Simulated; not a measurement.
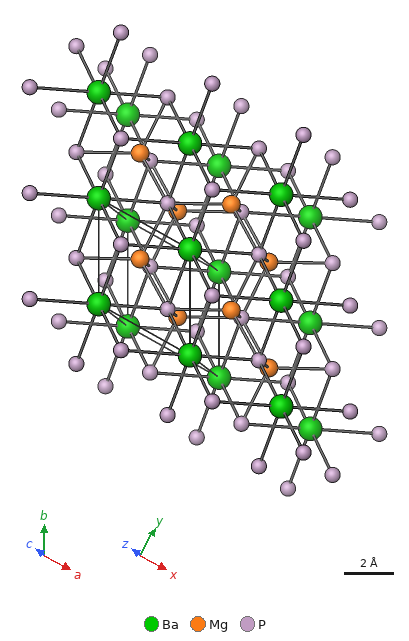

A scan of solid BaMg2P2 (P-3m1): the cell is strained equally along x and y, with the atoms kept at their fractional coordinates. x, y and z are the Cartesian axes of the input. The picture shows the reference cell. Style: ball-and-stick. Shown: the cell of the calculation, repeated 2 × 2 × 1 with one cell outlined, along the c axis, with a slight tilt.

Theory: DFT LDA, scalar-relativistic, plane waves, PAW. Set-up: plane-wave cutoff 420 eV; k-point mesh 9 × 9 × 4; occupations gaussian; smearing width 0.05 eV; no spin polarisation. Energies (free energies at the smearing named) are counted from the cell as listed in its source, which wasn't relaxed.

```
CELL_PARAMETERS angstrom
4.37428 0.00000 0.00000
-2.18714 3.78824 0.00000
0.00000 0.00000 7.62669
ATOMIC_POSITIONS crystal
Ba 0.00000 0.00000 0.00000
Mg 0.66667 0.33333 0.37814
Mg 0.33333 0.66667 0.62186
P 0.66667 0.33333 0.72125
P 0.33333 0.66667 0.27875
```

Q: Give the energy at each point (the strain: −0.020, −0.015, −0.010, 0.000, 0.005, 0.015, 0.020).

A:
| strain | ΔE (meV/atom) |
| --- | --- |
| −0.020 | −10.1 |
| −0.015 | −9.1 |
| −0.010 | −7.1 |
| 0.000 | 0.0 |
| 0.005 | 4.9 |
| 0.015 | 17.4 |
| 0.020 | 24.8 |

Of the computed points the lowest is at the strain −0.02, −10.1 meV/atom. The energy is still falling at the end of the range, so the minimum along this coordinate lies there or beyond. The unrelaxed reference is under a pressure of −3.0 GPa, which tilts the curve. The distortion keeps the space group P-3m1. At the strain −0.02 the cell of the drawing goes a 4.374 → 4.287 Å, b 4.374 → 4.287 Å.

Cost: 7 of the runs behind this (LDA single point; inputs of 5 atoms) took 6.4 to 7.3 s of wall time each (median 7 s), on one thread (processor not recorded). The program was a development build.
